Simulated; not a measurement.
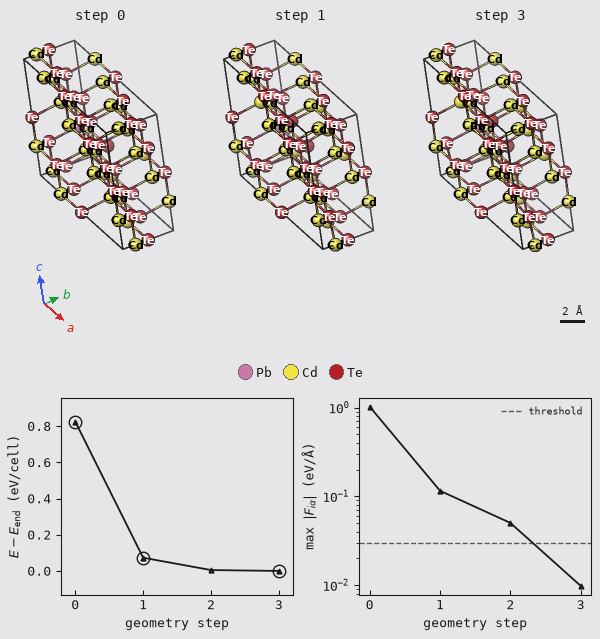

Frames of a relaxation of a defect cell of composition Cd15Te16Pb, marked on the history of the run. A ball-and-stick model of the cell of the calculation (origin shifted), seen slightly off an axis.

The calculation used DFT PBEsol, scalar-relativistic, plane waves, PAW.

Input
```yaml
crystal:
  lattice:
    - [-6.4910890995, 6.4910890995, -6.4910890995]
    - [6.4910890995, -6.4910890995, -6.4910890995]
    - [-6.4910890995, -6.4910890995, 6.4910890995]
  atoms:
    - { symbol: Pb, position: [0.0, 0.25, 0.75] }
    - { symbol: Cd, position: [0.75, 0.25, 1.0] }
    - { symbol: Cd, position: [0.5, 0.25, 0.25] }
    - { symbol: Cd, position: [0.25, 0.0, 0.75] }
    - { symbol: Cd, position: [0.25, 0.25, 0.5] }
    - { symbol: Cd, position: [1.0, 1.0, 1.0] }
    - { symbol: Cd, position: [0.75, 0.0, 0.25] }
    - { symbol: Cd, position: [0.5, 0.75, 0.75] }
    - { symbol: Cd, position: [0.5, 0.0, 0.5] }
    - { symbol: Cd, position: [0.25, 0.75, 1.0] }
    - { symbol: Cd, position: [0.0, 0.75, 0.25] }
    - { symbol: Cd, position: [0.75, 0.5, 0.75] }
    - { symbol: Cd, position: [0.75, 0.75, 0.5] }
    - { symbol: Cd, position: [0.5, 0.5, 1.0] }
    - { symbol: Cd, position: [0.25, 0.5, 0.25] }
    - { symbol: Cd, position: [0.0, 0.5, 0.5] }
    - { symbol: Te, position: [0.0, 0.5, 0.75] }
    - { symbol: Te, position: [0.75, 0.5, 0.0] }
    - { symbol: Te, position: [0.5, 0.5, 0.25] }
    - { symbol: Te, position: [0.25, 0.25, 0.75] }
    - { symbol: Te, position: [0.25, 0.5, 0.5] }
    - { symbol: Te, position: [0.0, 0.25, 0.0] }
    - { symbol: Te, position: [0.75, 0.25, 0.25] }
    - { symbol: Te, position: [0.5, 0.0, 0.75] }
    - { symbol: Te, position: [0.5, 0.25, 0.5] }
    - { symbol: Te, position: [0.25, 0.0, 0.0] }
    - { symbol: Te, position: [0.0, 0.0, 0.25] }
    - { symbol: Te, position: [0.75, 0.75, 0.75] }
    - { symbol: Te, position: [0.75, 0.0, 0.5] }
    - { symbol: Te, position: [0.5, 0.75, 0.0] }
    - { symbol: Te, position: [0.25, 0.75, 0.25] }
    - { symbol: Te, position: [0.0, 0.75, 0.5] }
  host:
    lattice:
      - [0.0, 3.2455445498, 3.2455445498]
      - [3.2455445498, 0.0, 3.2455445498]
      - [3.2455445498, 3.2455445498, 0.0]
    atoms:
      - { symbol: Cd, position: [0.0, 0.0, 0.0] }
      - { symbol: Te, position: [0.25, 0.25, 0.25] }
basis:
  ecutwfc: 420
  xc_grid: 2
kpoints:
  mp_grid: { grid: [2, 2, 2], shift: [0.5, 0.5, 0.5] }
hamiltonian:
  xc: pbesol
scf:
  occupations: { method: gaussian, width: 0.02 }
output:
  forces: true
  stress: false
  eigenvalues: true
  charged_corrections: { defect_position: [0.0, 0.25, 0.75] }
  write_density: true
  write_potential: true
  elf: true
  volumetric_format: npy
relax:
  adjacent_minimum: "off"
  f_tol: 0.03
  max_steps: 40
```

Command:
```bash
dft run input.yaml --threads 8 --pin off --max-ram 16384MiB --backend cpu --events-out ev --progress --plain --runs-dir out
```

Question: Describe the path.

Answer: After 3 geometry steps the energy has fallen by 0.825 eV per cell of the calculation. The largest force component goes from 1 to 0.0098 eV/Å. The largest moves, 0.25 Å, are those of Te17, Te20, Te22 and Te29. Te20 goes along +a. Largest moves by element: Te 0.25 Å, Cd 0.06 Å. Pb stays in place. The cell doesn't change. Near-neighbour distances that change, for instance: Pb1–Te17 2.811 → 3.062 Å, Cd10–Te17 2.811 → 2.793 Å, Cd10–Te30 2.811 → 2.801 Å. Bond angles that change, for instance: Te22–Cd2–Te23 109.5° → 104.4°, Pb1–Te17–Cd10 109.5° → 105.2°, Cd10–Te17–Cd12 109.5° → 113.4°. From step 0 to 1: Te atoms move most (0.20 Å), energy −0.752 eV per cell of the calculation. From step 1 to 3: Te atoms move most (0.05 Å), energy −73.1 meV per cell of the calculation.

The PBEsol relaxation behind this (32 atoms in its input) needed 98 s of wall time on 8 threads of Arm Neoverse V2, with a peak memory of 3.6 GiB. The machine was shared, and the program was a development build.
